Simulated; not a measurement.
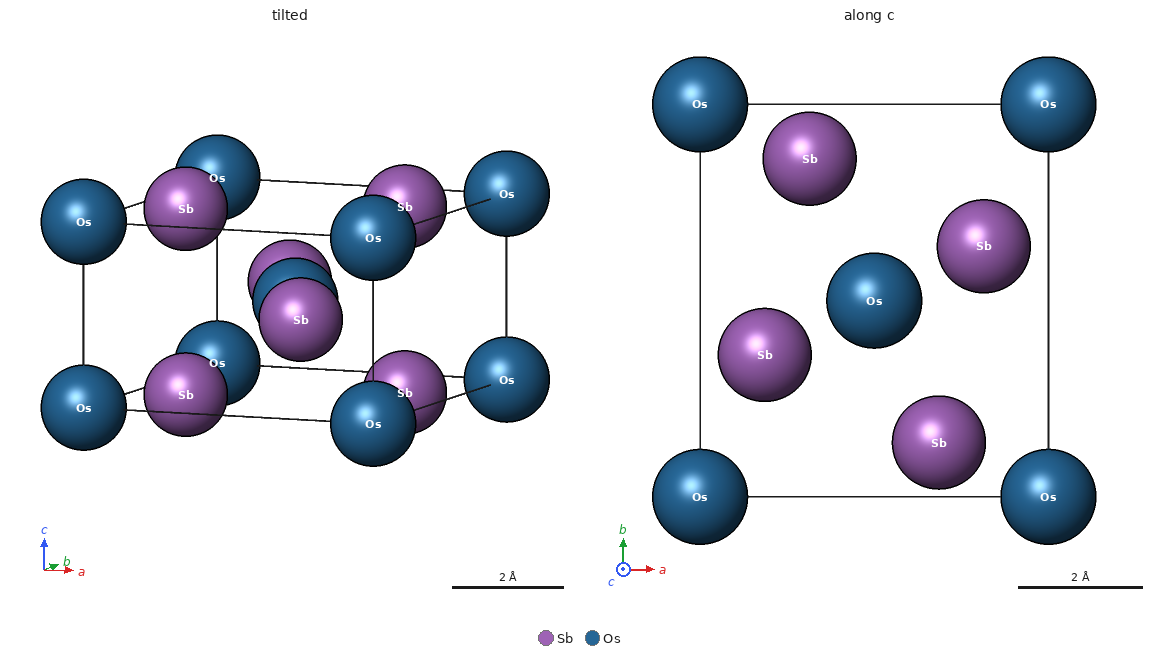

We look at a spheres-only model of the crystal slightly off an axis and along the c axis. The parallelepiped is the conventional unit cell.

Sb₂Os, space group Pnnm (No. 58), a = 5.656 Å, b = 6.373 Å, c = 3.393 Å, α = 90.00°, β = 90.00°, γ = 90.00°. Starting structure: a structure listed in the Materials Project. The cell was then strained or its atoms displaced on purpose. A calculation with the program used it as input.

This one geometry was computed with an electronic-structure code (DFT, plane waves, PAW) at three levels of theory: PBE, HSE06 and r2SCAN. It was relaxed with r2SCAN and then strained.

Which level gives the highest pressure at this volume, and what does that say about its equilibrium volume?

Answer. Highest: PBE (17.4 GPa), which points to the largest equilibrium volume. Lowest, with the smallest volume: HSE06 (11.9 GPa). Levels within 0.5 GPa of each other can't be told apart.

How does the band gap change with the level of theory?

Answer. PBE: a gap of 0.07 eV, indirect; r2SCAN: a gap of 0.25 eV, indirect; HSE06: a gap of 0.52 eV, indirect.

Collect the results in a table.

Answer.
| level | cutoff (eV) | k-mesh of the run's cell | gap (eV) | pressure (GPa) |
| --- | --- | --- | --- | --- |
| PBE | 420 | 4×4×8 | 0.07 | 17.4 |
| HSE06 | 420 | 4×2×4 | 0.52 | 11.9 |
| r2SCAN | 500 | 4×4×8 | 0.25 | 14.9 |

Gaps are taken on the k-mesh, the band path or extra points of each run.

Wall-clock times with 6 atoms in the input: PBE single point, 5 s; r2SCAN single point, 12 s; HSE06 single point, 95 s. They ran on 4 threads of Arm Neoverse V2. Launch command: `dft run input.yaml --threads 4 --pin off --max-ram 4608MiB --backend cpu --events-out ev --progress --plain --runs-dir out`. The times give a sense of scale, and aren't a controlled comparison. The hosts were shared, so the times are rough. The program was a development build.
